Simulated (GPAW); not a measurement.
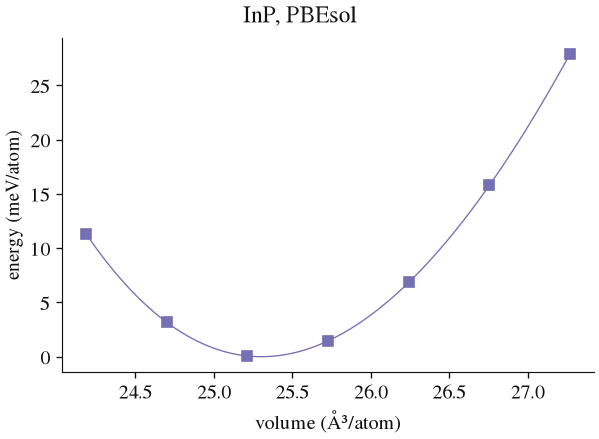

Plotted: energy against volume for InP, space group P6_3mc (No. 186).

The given structure:
```cif
data_structure
_symmetry_space_group_name_H-M 'P 1'
_symmetry_Int_Tables_number 1
_cell_length_a 4.1681
_cell_length_b 4.1681
_cell_length_c 6.8400
_cell_angle_alpha 90.000
_cell_angle_beta 90.000
_cell_angle_gamma 120.000
_cell_volume 102.91
loop_
_atom_site_label
_atom_site_type_symbol
_atom_site_fract_x
_atom_site_fract_y
_atom_site_fract_z
_atom_site_occupancy
In1 In 0.33333 0.66667 0.00020 1
In2 In 0.66667 0.33333 0.50020 1
P1 P 0.33333 0.66667 0.37480 1
P2 P 0.66667 0.33333 0.87480 1
```

Computed with GPAW 26.7.0: PAW DFT in plane waves, on a grid or in atomic orbitals, no spin polarisation; energies at scaled volumes of the given cell, shape and fractions fixed, counted from the fit's minimum, third-order Birch-Murnaghan fit. Level: PBEsol.

```tsv
setting	value
k mesh	6×6×3
occupations	Fermi–Dirac
smearing width	0.05 eV
potentials	PAW data sets made by gpaw setup for the functional
wave cutoff	600 eV
program settings	basis pw
```

This calculation gives: equilibrium volume 25.30 Å³/atom and bulk modulus 67.4 GPa.

Now In is replaced by Al on all its sites, which gives AlP in the same structure. What happens?

The equilibrium volume falls from 25.30 to 20.51 Å³/atom (−19 %) and the bulk modulus rises from 67.4 to 86.8 GPa (+29 %).

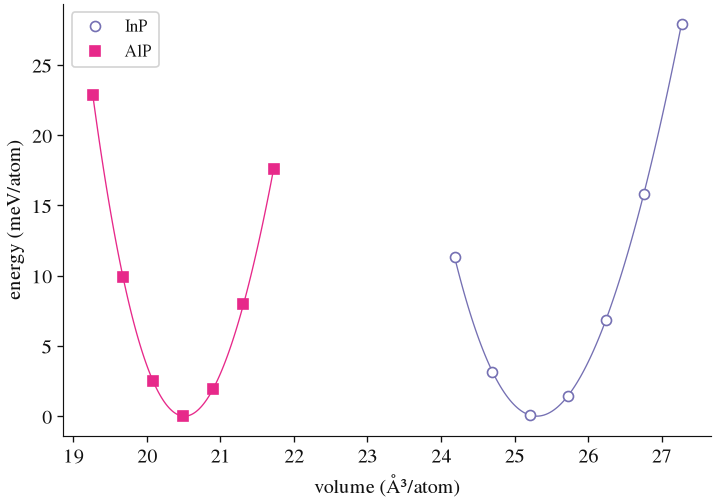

The two results together.

For both, limits of the calculation: the atomic fractions, and in a volume scan the shape, are frozen while scaling, which makes layered, chain and framework solids too stiff.

V0 and the bulk modulus come from third-order Birch–Murnaghan fits.

Run times: of two timed runs behind this (PBEsol equation of state; inputs of 4 atoms), the shorter took 2.2 min of wall time and the longer 3.4 min, on one thread of Intel Xeon Platinum 8375C (Ice Lake) or Intel Xeon Platinum 8488C (Sapphire Rapids). The hosts were shared, so the times are rough.
